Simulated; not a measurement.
**Geometry relaxation, with input and output: LaF₃**

LaF₃ (8 atoms in the cell), computed with DFT PBE, scalar-relativistic, plane waves, PAW, no spin polarisation.

The structure comes from a database or a generator, so it may or may not be a known phase. Figures and captions count atoms from 1; the log counts them from 0 in places.

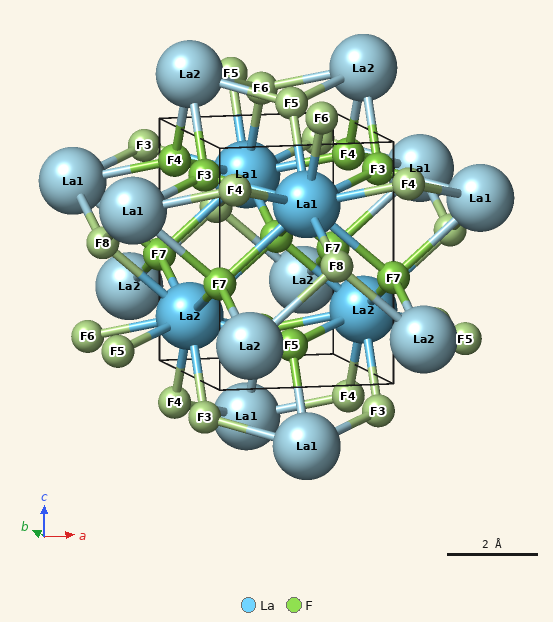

Fig. 1: The structure as given in the input (ball-and-stick view of the cell of the calculation, seen slightly off an axis; neighbours outside the cell are drawn fainter; atoms are numbered from 1 in the order of the input).

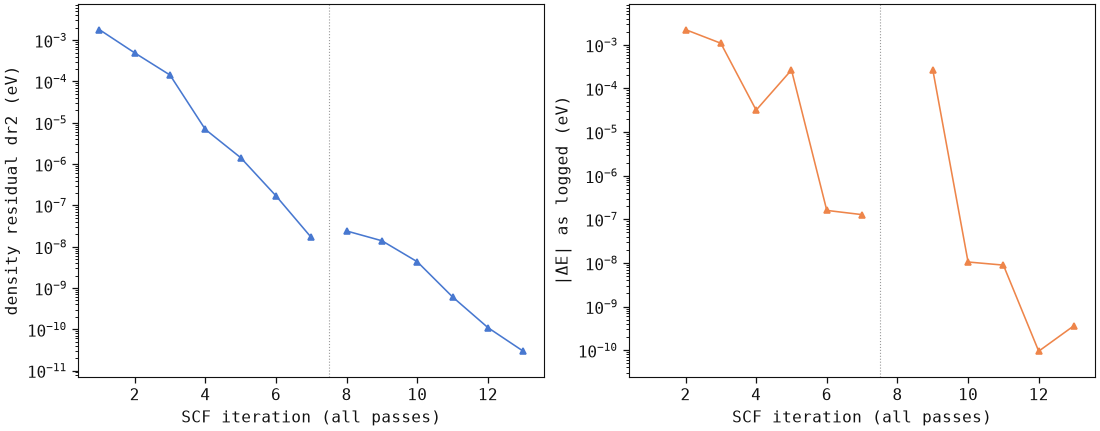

Fig. 2: Convergence of the self-consistent field: density residual dr2 and size of the energy change against the SCF iteration. The dotted lines part the SCF passes of the relaxation: geometry steps, rejected trials and re-solves on a re-selected basis. The passes take 7 and 6 iterations.

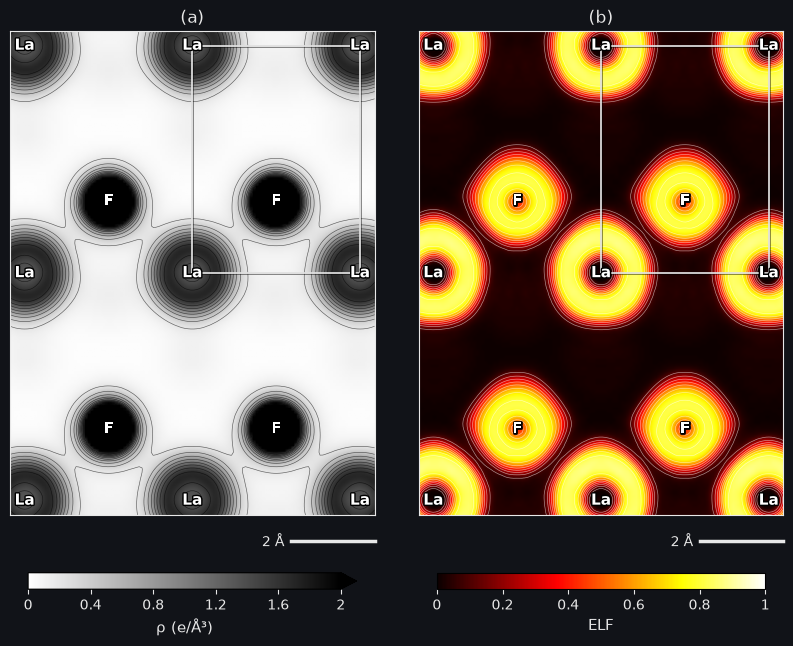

Fig. 3: (a) valence electron density; (b) electron localisation function on the (010) plane of the conventional cell. La–F (2.65 Å): ρ at the midpoint is about 0.25 e/Å³, with its minimum of 0.21 e/Å³ about 1.5 Å from La; the ELF is about 0.15 at the midpoint, which marks a closed-shell, largely ionic contact. Away from the nuclei the density in this plane falls to 0.02 e/Å³ at its lowest. The strong features right at La lie inside the PAW spheres (semicore, d or f shells) and say nothing about bonding. In a PAW calculation such maps are meaningful between the atoms, not at the nuclei.

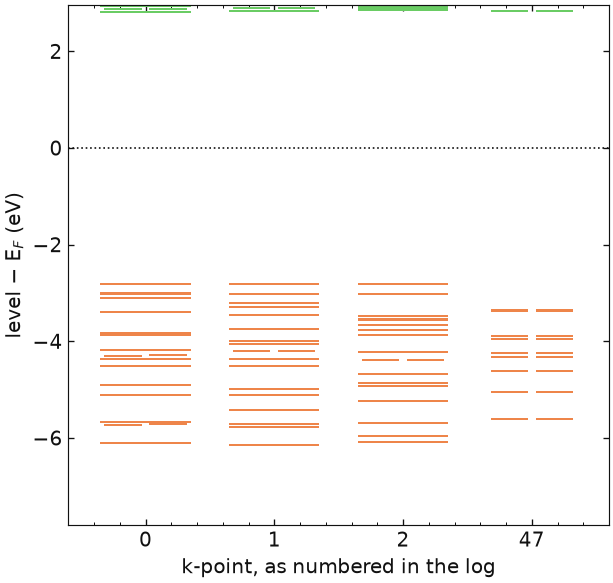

Fig. 4: Kohn–Sham levels near the Fermi level (dotted) at the few k-points that the log prints; levels within 0.02 eV of each other stand side by side. Among these points the highest filled and lowest empty levels are 5.63 eV apart, which is the gap on the mesh.

These pictures come from the run below.

### The input
```yaml
crystal:
  lattice:
    - [4.0186967897, 0.0, 0.0]
    - [0.0, 5.1290765135, 0.0]
    - [0.0, 0.0, 5.4515445673]
  atoms:
    - { symbol: La, position: [0.5, 0.0, 0.7552131686] }
    - { symbol: La, position: [0.0, 0.5, 0.2447868314] }
    - { symbol: F, position: [0.0, 0.2504805057, 0.8573958387] }
    - { symbol: F, position: [0.0, 0.7495194943, 0.8573958387] }
    - { symbol: F, position: [0.5, 0.2495194943, 0.1426041613] }
    - { symbol: F, position: [0.5, 0.7504805057, 0.1426041613] }
    - { symbol: F, position: [0.0, 0.0, 0.4391582638] }
    - { symbol: F, position: [0.5, 0.5, 0.5608417362] }
basis:
  ecutwfc: 420
kpoints:
  mp_grid: { grid: [6, 6, 4] }
hamiltonian:
  xc: pbe
scf:
  occupations: { method: gaussian, width: 0.02 }
output:
  forces: true
  stress: true
  eigenvalues: true
  write_density: true
  write_potential: true
  elf: true
  volumetric_format: npy
relax:
  adjacent_minimum: "off"
  f_tol: 0.01
  max_steps: 80
  cell: { stress_tol: 0.05 }
```

Launched with:
```bash
dft run input.yaml --threads 1 --pin off --max-ram 2560MiB --backend cpu --events-out ev --progress --plain --runs-dir out
```

### What the program printed
```
Engine: dft, x86_64-unknown-linux-gnu
Pseudopotentials: kind: paw
Pseudopotential: La, paw, valence charge 11, recommended cutoff 420 eV (normal), La.paw
Pseudopotential: F, paw, valence charge 7, recommended cutoff 420 eV (normal), F.paw
Functional definition: PBE
  parameter kappa = 0.804
  parameter beta = 0.06672455060314922
  exchange = pbe_x(kappa = kappa, mu = beta*pi^2/3)
  correlation = pbe_c(beta = beta)
Crystal: 8 atoms, lattice volume = 112.368 Å³
Basis set: ecut = 420 eV, 2195 PW (Γ), exchange–correlation on 54×72×80 points (8 copies of the dense FFT grid, shifted against one another)
Bands: 40, of which v1, the nominal top of the filled ones, is band 32 counted from 1 (31 counted from 0)
Symmetry: 8 space group operations
Space group: Pmmn (ITA 59), of the structure as read, at distance tolerance 4.8e-5 Å
k-points: 48 of 144
Non-local potential: La, projectors of the file, l = 0: 3, l = 1: 2, l = 2: 2, l = 3: 3
Non-local potential: F, projectors of the file, l = 0: 2, l = 1: 2, l = 2: 1
PAW form: soft (Blöchl's): semilocal exchange-correlation on the pseudo side does not see the compensation charge
PAW one-centre angular grid: La, 590 points (default); XC on 64 Gauss nodes
PAW one-centre angular grid: F, 110 points (default); XC on 64 Gauss nodes
Initial density: superposition of atomic densities (neutral atoms: chi_scale 0, normalization atom), corrected by the library's trained network
Initial wavefunctions: pseudopotential atomic-orbital guess
Functional: x = pbe(κ = 0.804, μ = 0.2195149727645171), c = pbe(β = 0.06672455060314922)
SCF iter   1: F=—  HF=-17366.065769 eV  |F-HF|=—  |Δ(HF+E_count)|=         —  Δρ=2.03e-3  dr2=1.80e-3  ethr=1.77e-3  ⟨swp⟩=4.2  Hψ=7316  notcnv=0
preconditioner: auto → Resta (q_TF=auto, 2.484 Å⁻¹)  ε∞=5.2  [insulator: Δε(μ)=5.628 eV  Ē_g=13.186 eV  σ=0.020 eV  W_gap=1.00  n_scr=30 (ndim 8)  ℏωp=27.1 eV  f_vac=0.029  D(μ)=0.00/eV (n_scr^D=0)  ε∞_Penn≈5.2]
SCF iter   2: F=—  HF=-17366.068008 eV  |F-HF|=—  |Δ(HF+E_count)|=   2.24e-3  Δρ=1.09e-3  dr2=4.92e-4  ethr=2.81e-6  ⟨swp⟩=2.5  Hψ=4262  notcnv=0
SCF iter   3: F=—  HF=-17366.069096 eV  |F-HF|=—  |Δ(HF+E_count)|=   1.09e-3  Δρ=4.39e-4  dr2=1.43e-4  ethr=7.68e-7  ⟨swp⟩=2.0  Hψ=3238  notcnv=0
SCF iter   4: F=—  HF=-17366.069128 eV  |F-HF|=—  |Δ(HF+E_count)|=   3.19e-5  Δρ=7.98e-5  dr2=6.90e-6  ethr=2.24e-7  ⟨swp⟩=2.0  Hψ=3160  notcnv=0
SCF iter   5: F=—  HF=-17366.068861 eV  |F-HF|=—  |Δ(HF+E_count)|=   2.66e-4  Δρ=4.14e-5  dr2=1.43e-6  ethr=1.08e-8  ⟨swp⟩=2.0  Hψ=3415  notcnv=0
SCF iter   6: F=—  HF=-17366.068861 eV  |F-HF|=—  |Δ(HF+E_count)|=   1.60e-7  Δρ=1.52e-5  dr2=1.70e-7  ethr=2.24e-9  ⟨swp⟩=2.0  Hψ=3350  notcnv=0
SCF iter   7: F=-17366.068861 eV  HF=-17366.068861 eV  |F-HF|=1.62e-8  |Δ(HF+E_count)|=   1.28e-7  Δρ=3.91e-6  dr2=1.67e-8  ethr=1.56e-10  ⟨swp⟩=9.8  Hψ=13464  notcnv=0
SCF 1 converged in 7 iterations: F = -17366.068861 eV  dr2 = 1.67e-8
  greatest PAW one-centre occupation: 0.974 electrons in one spin orbital (limit 2), on the La atom at site 1 (counted from 0), in its partial waves of l = 0
relax step   1: F+E_penalty+E_count = -17366.06886146 eV  Δ(F+E_penalty+E_count) = +0.000e0 eV  max|allowed force component| = 1.600e-3 eV/Å  Δτ_max = 0.0000 Å  P = +0.003 GPa  Ω = 112.368 Å³  (7 SCF iters, dr2 threshold 1.00e-7 eV, accepted)
Initial density: handed on by an earlier stage of this run
Initial wavefunctions: pseudopotential atomic-orbital guess (no wavefunctions were taken with the density)
iter 1 solved again at ethr=2.56e-8 eV; its pass at ethr=3.10e-3 eV (dr2=1.64e-5 eV) is discarded
SCF iter   1: F=—  HF=-17366.069134 eV  |F-HF|=—  |Δ(HF+E_count)|=         —  Δρ=6.18e-6  dr2=2.40e-8  ethr=2.56e-8  ⟨swp⟩=4.2  Hψ=14144  notcnv=0
preconditioner: auto → Resta (q_TF=auto, 2.484 Å⁻¹)  ε∞=5.2  [insulator: Δε(μ)=5.628 eV  Ē_g=13.174 eV  σ=0.020 eV  W_gap=1.00  n_scr=30 (ndim 8)  ℏωp=27.1 eV  f_vac=0.027  D(μ)=0.00/eV (n_scr^D=0)  ε∞_Penn≈5.2]
SCF iter   2: F=—  HF=-17366.068861 eV  |F-HF|=—  |Δ(HF+E_count)|=   2.72e-4  Δρ=4.18e-6  dr2=1.39e-8  ethr=3.74e-11  ⟨swp⟩=3.0  Hψ=4540  notcnv=0
SCF iter   3: F=—  HF=-17366.068861 eV  |F-HF|=—  |Δ(HF+E_count)|=   1.05e-8  Δρ=2.37e-6  dr2=4.32e-9  ethr=2.17e-11  ⟨swp⟩=2.0  Hψ=2877  notcnv=0
SCF iter   4: F=—  HF=-17366.068861 eV  |F-HF|=—  |Δ(HF+E_count)|=   8.91e-9  Δρ=7.31e-7  dr2=6.07e-10  ethr=6.75e-12  ⟨swp⟩=2.0  Hψ=3362  notcnv=0
SCF iter   5: F=—  HF=-17366.068861 eV  |F-HF|=—  |Δ(HF+E_count)|=  9.46e-11  Δρ=5.48e-7  dr2=1.10e-10  ethr=1.00e-12  ⟨swp⟩=2.0  Hψ=3390  notcnv=0
SCF iter   6: F=-17366.068861 eV  HF=-17366.068861 eV  |F-HF|=6.55e-11  |Δ(HF+E_count)|=  3.64e-10  Δρ=2.45e-7  dr2=2.95e-11  ethr=1.00e-12  ⟨swp⟩=5.2  Hψ=8316  notcnv=0
SCF 2 converged in 6 iterations: F = -17366.068861 eV  dr2 = 2.95e-11
relax step   2: F+E_penalty+E_count = -17366.06886147 eV  Δ(F+E_penalty+E_count) = -5.624e-9 eV  max|allowed force component| = 1.714e-3 eV/Å  Δτ_max = 0.0000 Å  P = +0.003 GPa  Ω = 112.368 Å³  stress off target by 9.85e-3 GPa  SCF on the basis re-selected at this cell (its energy is not comparable with the rows above)  (6 SCF iters)
basis re-selected at this cell: Δ(F+E_penalty+E_count) = -5.624e-9 eV, ΔP = +0.000 GPa vs the last step (what re-selecting the basis moved, of the pressure what is left beyond the Pulay correction that the steps carried, after the strain that the cell walked since its last selection, with what the two solves' SCF thresholds leave and, on support functions, any second-order correction that the steps lacked; it is no measure of the basis error at this ecutwfc). This SCF's stress stands 9.85e-3 GPa from its target on what of the cell is left free (relax.cell.stress_tol is 5.00e-2 GPa) and its largest allowed force component is 1.71e-3 eV/Å (relax.f_tol is 1.00e-2 eV/Å): within both
SCF converged after 6 iterations
Free energy (F): -17366.068861 eV
Harris-Foulkes:  -17366.068861 eV  (|F-HF|=6.55e-11)
Internal energy: -17366.068861 eV  (E = F + TS)
E sigma→0 (E₀):  -17366.068861 eV
Fermi energy:    8.761332 eV
--- Per-component energies (eV) ---
  E_band       = -179.458065
  E_kinetic    = 1621.755146
  E_local      = -3834.030157  (includes V_loc(G=0)·N_el)
  E_nonlocal   = 631.581319
  E_hartree    = 1418.525367
  E_xc         = -759.425016
  E_vxc        = -911.108133  (∫ρ·V_xc dr)
  E_paw        = -12036.349810  (= ΣΔE_a)
  E_vpaw       = -524.719197  (= ΣTr[D̂ρ^β])
  E_aug_tail   = 0.012472  (compensation charges beyond the density's cutoff)
  E_ewald      = -4408.138183
  E_smearing   = -0.000000  (= −TS)
  E_closure    = 0.000000  (closes the sum)
  Σ components = -17366.068861   (vs F -17366.068861, Δ=0.00e0)
--- Forces (eV/Å), atoms counted from 1 ---
  atom   1  La     0.00000000     0.00000000     0.00171444
  atom   2  La     0.00000000     0.00000000    -0.00171444
  atom   3  F      0.00000000     0.00004752    -0.00058309
  atom   4  F     -0.00000000    -0.00004752    -0.00058309
  atom   5  F      0.00000000    -0.00004752     0.00058309
  atom   6  F      0.00000000     0.00004752     0.00058309
  atom   7  F      0.00000000     0.00000000     0.00025961
  atom   8  F      0.00000000     0.00000000    -0.00025961
  max |Σ_I F_I| component: 2.17e-19 eV/Å
--- Stress (GPa, compression-positive) ---
       -0.000621       0.000000       0.000000
        0.000000      -0.001336       0.000000
        0.000000       0.000000       0.009849
  P = ⅓ Tr σ = 0.0026 GPa (0.026 kbar)
--- Band table (eV; the first three rows and the last of 48) ---
  k-point 0: bands = ["-23.1761", "-23.0201", "-14.5115", "-14.4162", "-14.1369", "-13.8562", "-13.7536", "-13.7262", "-6.8081", "-6.6041", "-6.5548", "-6.5372", "-6.3988", "-6.2474", "2.6556", "3.0331", "3.0429", "3.0947", "3.6395", "3.8563", "4.2516", "4.3953", "4.4598", "4.4758", "4.5767", "4.8920", "4.9349", "5.3570", "5.6629", "5.7343", "5.7660", "5.9400", "11.5751", "11.6457", "11.6463", "11.7055", "11.7410", "11.7475", "11.8093", "11.8100"]
  k-point 1: bands = ["-23.1578", "-23.0376", "-14.5247", "-14.4100", "-14.2118", "-13.7832", "-13.7451", "-13.7307", "-6.7747", "-6.6421", "-6.5896", "-6.5709", "-6.3767", "-6.1750", "2.6109", "2.9827", "3.0463", "3.3343", "3.6556", "3.7784", "4.2410", "4.3984", "4.5504", "4.5559", "4.6976", "4.7639", "5.0213", "5.2959", "5.4647", "5.5586", "5.7286", "5.9463", "11.5945", "11.6521", "11.6657", "11.7181", "11.7480", "11.7545", "11.7973", "11.8015"]
  k-point 2: bands = ["-23.1309", "-23.0636", "-14.5380", "-14.4038", "-14.2657", "-13.7564", "-13.7352", "-13.7116", "-6.7219", "-6.7078", "-6.6238", "-6.5750", "-6.3546", "-6.1244", "2.6685", "2.8027", "3.0598", "3.5303", "3.8257", "3.9030", "4.0750", "4.3733", "4.3787", "4.5346", "4.8877", "4.9893", "5.0902", "5.1968", "5.2248", "5.2785", "5.7441", "5.9476", "11.6140", "11.6573", "11.6904", "11.7283", "11.7502", "11.7702", "11.7889", "11.7981"]
  k-point 47: bands = ["-23.0125", "-23.0125", "-14.5298", "-14.5298", "-14.2277", "-14.2277", "-13.8123", "-13.8123", "-6.6696", "-6.6696", "-6.5974", "-6.5974", "-6.1768", "-6.1768", "3.1595", "3.1595", "3.7038", "3.7038", "4.1440", "4.1440", "4.4272", "4.4272", "4.5132", "4.5132", "4.8028", "4.8028", "4.8665", "4.8665", "5.3763", "5.3763", "5.4122", "5.4122", "11.5940", "11.5940", "11.7303", "11.7303", "11.7670", "11.7670", "11.7781", "11.7781"]
--- Relaxed structure (1 steps of the walk, 1 accepted, 1 SCFs on fresh bases) ---
  F+E_penalty+E_count = -17366.06886147 eV   max|allowed force component| = 1.714e-3 eV/Å   (the final SCF, on the basis selected at the relaxed cell)
  cell:  # Å, volume = 112.3683 Å³
    - [4.0186967897, 0.0, 0.0]
    - [0.0, 5.1290765135, 0.0]
    - [0.0, 0.0, 5.4515445673]
  atoms:
    - { symbol: La, position: [0.5, 0.0, 0.7552131686000001] }
    - { symbol: La, position: [0.0, 0.5, 0.24478683140000002] }
    - { symbol: F, position: [0.0, 0.2504805057, 0.8573958387000001] }
    - { symbol: F, position: [0.0, 0.7495194943, 0.8573958387000001] }
    - { symbol: F, position: [0.5, 0.2495194943, 0.14260416130000003] }
    - { symbol: F, position: [0.5, 0.7504805057, 0.14260416130000003] }
    - { symbol: F, position: [0.0, 0.0, 0.4391582638000001] }
    - { symbol: F, position: [0.5, 0.5, 0.5608417362] }
```

### Trajectory as extended XYZ (Å, eV, eV/Å), 2 frames, from step=1 to step=2
```
8
Lattice="4.0187 0.0000 0.0000 0.0000 5.1291 0.0000 0.0000 0.0000 5.4515" Properties=species:S:1:pos:R:3:forces:R:3 step=1 energy=-17366.06886 pressure_GPa=0.00
La    2.0093    0.0000    4.1171    0.0000   0.0000   0.0016
La    0.0000    2.5645    1.3345    0.0000   0.0000  -0.0016
F     0.0000    1.2847    4.6741    0.0000   0.0000  -0.0006
F     0.0000    3.8443    4.6741    0.0000   0.0000  -0.0006
F     2.0093    1.2798    0.7774    0.0000   0.0000   0.0006
F     2.0093    3.8493    0.7774    0.0000   0.0000   0.0006
F     0.0000    0.0000    2.3941    0.0000   0.0000   0.0003
F     2.0093    2.5645    3.0575    0.0000   0.0000  -0.0003
8
Lattice="4.0187 0.0000 0.0000 0.0000 5.1291 0.0000 0.0000 0.0000 5.4515" Properties=species:S:1:pos:R:3:forces:R:3 step=2 energy=-17366.06886 pressure_GPa=0.00
La    2.0093    0.0000    4.1171    0.0000   0.0000   0.0017
La    0.0000    2.5645    1.3345    0.0000   0.0000  -0.0017
F     0.0000    1.2847    4.6741    0.0000   0.0000  -0.0006
F     0.0000    3.8443    4.6741    0.0000   0.0000  -0.0006
F     2.0093    1.2798    0.7774    0.0000   0.0000   0.0006
F     2.0093    3.8493    0.7774    0.0000   0.0000   0.0006
F     0.0000    0.0000    2.3941    0.0000   0.0000   0.0003
F     2.0093    2.5645    3.0575    0.0000   0.0000  -0.0003
```

### Summary

```csv
quantity,value
outcome,converged
space group (tolerance 0.01 Å),Pmmn (59)
electrons treated,64
free energy,−17366.0689 eV
Fermi energy,8.761 eV
gap on the k-point mesh,5.63 eV
pressure,0.00 GPa
final volume,112.37 Å³
largest force (length of the vector) at the end,0.002 eV/Å
final cell,"a = 4.019 Å, b = 5.129 Å, c = 5.452 Å, α = 90.00°, β = 90.00°, γ = 90.00°"
hardware,"1 thread of Intel Xeon (Granite Rapids), 32 GiB of memory available, shared host"
wall time,21 s
peak memory,0.5 GiB
```
